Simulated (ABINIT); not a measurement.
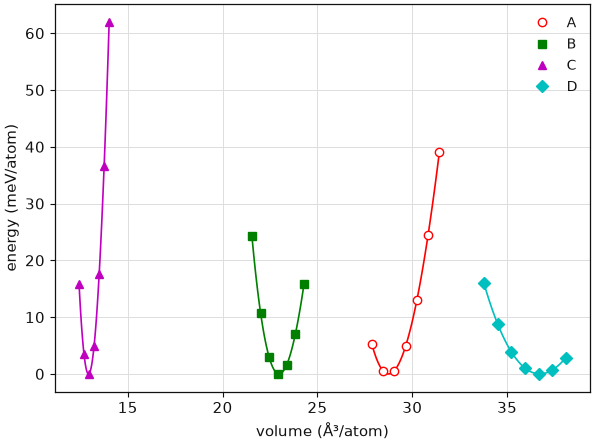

The plot gives the computed energy against volume, with one curve for each compound, for KBr, SnAs, YSb and ZrC (all in space group Fm-3m (No. 225)). The labels are replaced by letters.

Method: plane-wave DFT, no spin polarisation; energies at scaled volumes of the given cell, shape and fractions fixed, counted from the fit's minimum, third-order Birch-Murnaghan fit (ABINIT 10.8.3). Level: PBE with D2.

occupations Fermi–Dirac; smearing width 0.05 eV; potentials JTH PAW PBE v2.0.

> Which letter stands for which compound?

A: YSb; B: SnAs; C: ZrC; D: KBr.

Keep in mind: pressures at fixed basis lie under the slope of the energies; the cutoff is too low for a sound stress, which is left out (YSb, SnAs).

Run times: 4 timed runs behind this (PBE+D2 equation of state; inputs of 2 atoms) took 91 s to 2 min of wall time each, on one thread of Arm Neoverse V1. Launch command: `abinit run.abi > log 2>&1`. The hosts were shared with other jobs.
